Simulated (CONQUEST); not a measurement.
## AgCl: 7 runs along one coordinate

System: AgCl (Pm-3m, 2 atoms in the cell).
Method: Kohn-Sham DFT of a periodic cell, PBE, PseudoDojo NC PBE, no spin polarisation (CONQUEST 1.3).

The 7 runs differ only in the geometry, by an even scaling of the cell at fixed fractional positions. The structure derives from a Materials Project entry.

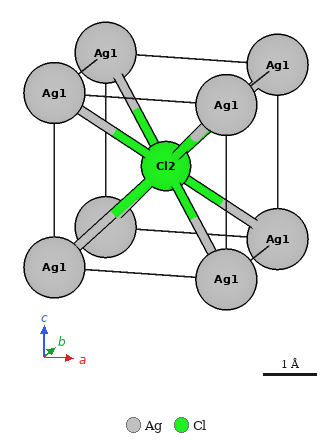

Figure 1. The structure of run 4 (ball-and-stick view of the cell of the calculation, seen slightly off an axis; atoms are numbered from 1 in the order of the input).

### Input of run 4
```
IO.Title AgCl
IO.Coordinates coords.dat
IO.FractionalAtomicCoords T
IO.Iprint 2
IO.Iprint_init 1
General.NumberOfSpecies 2
General.PseudopotentialType hamann
AtomMove.TypeOfRun static
AtomMove.FullStress T
Grid.PointsAlongX 36
Grid.PointsAlongY 36
Grid.PointsAlongZ 36
DM.SolutionMethod diagon
Diag.MPMesh T
Diag.GammaCentred T
Diag.MPMeshX 8
Diag.MPMeshY 8
Diag.MPMeshZ 8
Diag.kT 0.00183747
minE.SCTolerance 1e-6
SC.MaxIters 100
IO.AtomChargeOutput T
%block ChemicalSpeciesLabel
1 107.870 Ag
2 35.450 Cl
%endblock
```

Command:
```bash
Conquest
```

Lattice vectors (Å) and fractional positions of run 4:
```
   3.433973    0.000000    0.000000
   0.000000    3.433973    0.000000
   0.000000    0.000000    3.433973
Ag  0.000000  0.000000  0.000000
Cl  0.500000  0.500000  0.500000
```

Run 3 has the same physical settings and fractional positions; its lattice vectors (Å) are:
```
   3.410926    0.000000    0.000000
   0.000000    3.410926    0.000000
   0.000000    0.000000    3.410926
```

### Results, with one run withheld

| run | volume per atom (Å³) | free energy per atom, from the lowest run given (meV) | pressure (GPa) | gap on the mesh (eV) |
| --- | --- | --- | --- | --- |
| 1 | 19.032 | 18.17 | 4.19 | 0.73 |
| 2 | 19.437 | 9.02 | 3.09 | 0.71 |
| 3 | 19.842 | ? | ? | ? |
| 4 | 20.247 | 0.00 | 0.37 | 0.69 |
| 5 | 20.652 | 0.17 | −0.45 | 0.68 |
| 6 | 21.057 | 2.36 | −1.28 | 0.68 |
| 7 | 21.462 | 5.92 | −1.50 | 0.67 |

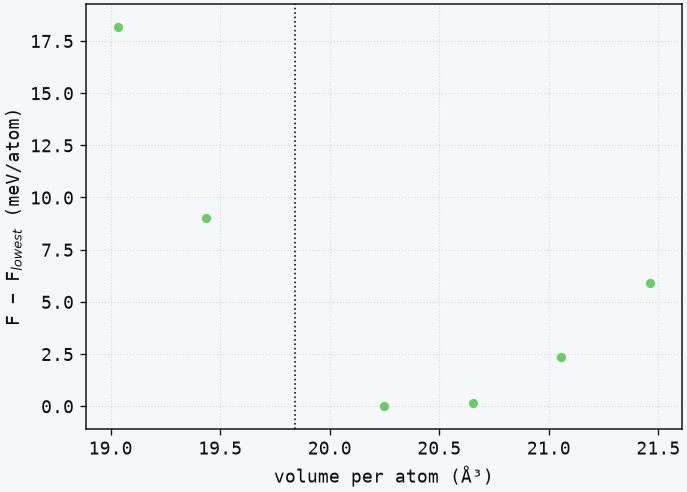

Figure 2. Free energy per atom of the runs given; the dotted line marks run 3.

Estimate the energy of run 3 from the others.

A cubic polynomial in V^(−2/3) (the Birch–Murnaghan form), fitted to the 6 runs given, misses them by at most 0.27 meV per atom. With x = V^(−2/3) − 0.13445 Å⁻², it reads F = 0.15156 + 633.58 x + 3.9213e+05 x² + 5.3133e+06 x³ (meV per atom). At run 3 it gives 3.01 meV per atom, and the run itself gives 2.70. The slope of the fit gives a pressure −dF/dV of 1.66 GPa there, and the run prints 1.93 GPa. The two needn't agree exactly: the fit is approximate, and the printed stress carries an error of its own. The fit has its minimum at 20.472 Å³ per atom, where V d²F/dV² gives 47.1 GPa: the bulk modulus at this level, since symmetry fixes the shape and the positions. The gap on the mesh goes, without turning, from 0.73 eV in run 1 to 0.67 eV in run 7; run 3 has 0.70 eV. These are gaps of this functional on this mesh, which can miss the band edges; they aren't the measured gap.

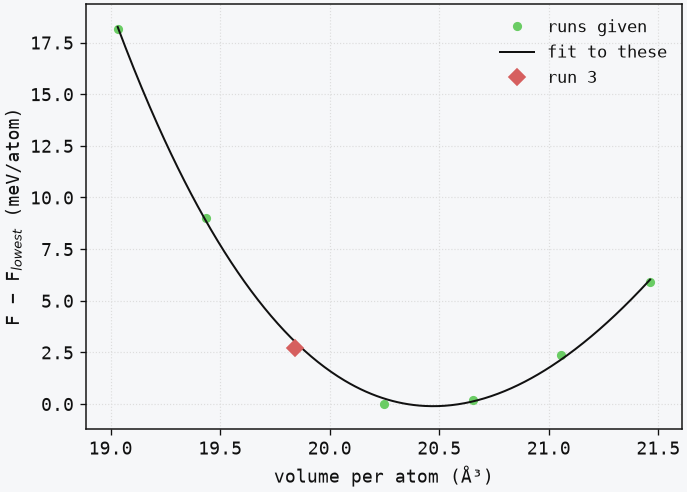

Figure 3. The fit and the withheld run.

### Some lines of the output (run 3)
```
[...]
          DFT Total Energy                 :      -171.426613936362770 Ha
          Free Energy (E-TS)               :      -171.427956277740066 Ha
          DFT Total Energy                 :      -171.427879606913081 Ha
          Free Energy (E-TS)               :      -171.427903495630289 Ha
          DFT Total Energy                 :      -171.427901700840863 Ha
          Free Energy (E-TS)               :      -171.427902508360091 Ha
          DFT Total Energy                 :      -171.427902171036067 Ha
          Free Energy (E-TS)               :      -171.427902442075805 Ha
          DFT Total Energy                 :      -171.427902109501190 Ha
          Free Energy (E-TS)               :      -171.427902465803641 Ha
          DFT Total Energy                 :      -171.427902159052479 Ha
      | Free Energy as E-TS      =      -171.427902465803641 Ha
      |* DFT total energy        =      -171.427902159052479 Ha
    force: Average pressure:      1.93189429 GPa
```

Notes: With a small basis of atomic orbitals these values can differ much from converged plane-wave results.

Run times: 7 timed runs behind this (PBE equation of state) took 25 to 26 s of wall time each (median 26 s), on one thread of AMD EPYC 9R45 (Zen 5). The hosts were shared with other jobs, which can slow a run.
